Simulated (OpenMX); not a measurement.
**Ti: 7 runs along one coordinate**

System: Ti (Im-3m, 1 atom in the cell).
Method: Kohn-Sham DFT of a periodic cell, PBE, OpenMX 2013 PBE set, no spin polarisation (OpenMX 3.8.5).

The 7 runs differ only in the geometry, by an even scaling of the cell at fixed fractional positions. The structure derives from an entry of the Crystallography Open Database.

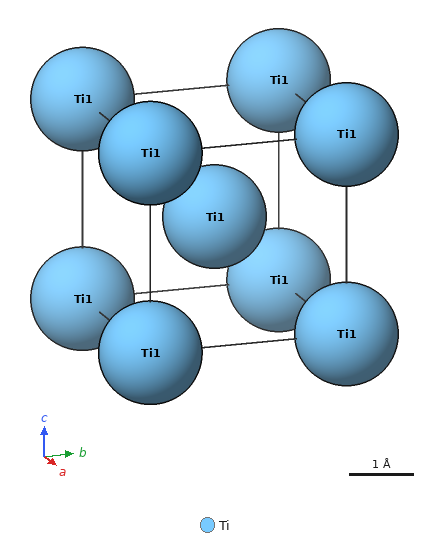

Figure 1. The structure of run 4 (spheres-only view of the cell 2 times as large as that of the calculation, set on its symmetry axes, seen slightly off an axis; atoms are numbered from 1 in the order of the input).

**Input of run 4**
```
System.CurrrentDirectory             ./
System.Name                          Ti
DATA.PATH                            ./DFT_DATA13
level.of.stdout                      1
level.of.fileout                     0
Species.Number                       1
<Definition.of.Atomic.Species
  Ti  Ti7.0-s3p2d1           Ti_PBE13
Definition.of.Atomic.Species>

Atoms.Number                         1
Atoms.SpeciesAndCoordinates.Unit     FRAC
<Atoms.SpeciesAndCoordinates
    1  Ti    0.0000000000    0.0000000000    0.0000000000   6.000  6.000
Atoms.SpeciesAndCoordinates>

Atoms.UnitVectors.Unit               Ang
<Atoms.UnitVectors
    -1.6410000000    1.6410000000    1.6410000000
     1.6410000000   -1.6410000000    1.6410000000
     1.6410000000    1.6410000000   -1.6410000000
Atoms.UnitVectors>

scf.XcType                           GGA-PBE
scf.SpinPolarization                 off
scf.ElectronicTemperature            580.226
scf.energycutoff                     350.0
scf.maxIter                          100
scf.EigenvalueSolver                 band
scf.Kgrid                            11 11 11
scf.Mixing.Type                      rmm-diisk
scf.Init.Mixing.Weight               0.05
scf.Min.Mixing.Weight                0.001
scf.Max.Mixing.Weight                0.3
scf.Mixing.History                   25
scf.Mixing.StartPulay                8
scf.criterion                        1.0e-8
scf.stress.tensor                    on
MD.Type                              nomd
```

Command:
```bash
openmx Ti.dat -nt 1 > Ti.std
```

Run 6 has the same physical settings and fractional positions; its lattice vectors (Å) are:
```
  -1.662595    1.662595    1.662595
   1.662595   -1.662595    1.662595
   1.662595    1.662595   -1.662595
```

**Results, with one run withheld**

```csv
run,volume per atom (Å³),"free energy per atom, from the lowest run given (meV)"
1,16.616,0.20
2,16.969,0.00
3,17.323,5.54
4,17.676,16.04
5,18.030,31.38
6,18.383,?
7,18.737,74.53
```

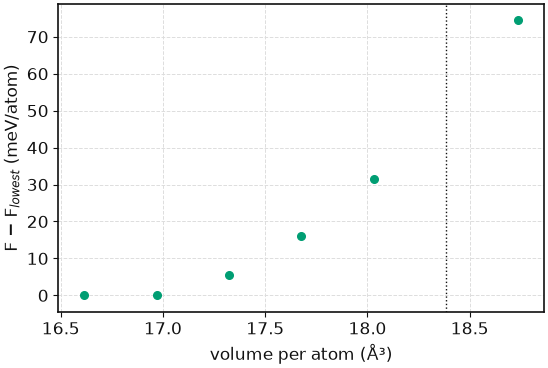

Figure 2. Free energy per atom of the runs given; the dotted line marks run 6.

What should run 6 give?

A cubic polynomial in V^(−2/3) (the Birch–Murnaghan form), fitted to the 6 runs given, misses them by at most 0.05 meV per atom. With x = V^(−2/3) − 0.14816 Å⁻², it reads F = 11.253 − 5571.8 x + 6.61e+05 x² − 1.7028e+06 x³ (meV per atom). At run 6 it gives 50.95 meV per atom, and the run itself gives 51.18. The fit has its minimum at 16.801 Å³ per atom, where V d²F/dV² gives 126 GPa: the bulk modulus at this level, since symmetry fixes the shape and the positions.

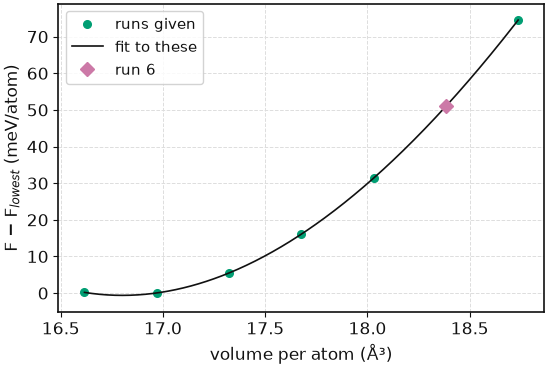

Figure 3. The fit and the withheld run.

**Some lines of the output (run 6)**
```
[...]
  Cell_Volume =    124.055373644159 (Bohr^3)
        Total energy (Hartree) at MD = 1
   kloop=0
   kloop=1
   kloop=665
```

Notes: With a small basis of atomic orbitals these values can differ much from converged plane-wave results.

Cost: 7 timed runs behind this (PBE single point) took 34 to 59 s of wall time each (median 47 s), on one thread of Intel Xeon Platinum 8488C (Sapphire Rapids). The hosts were shared with other jobs, which can slow a run.
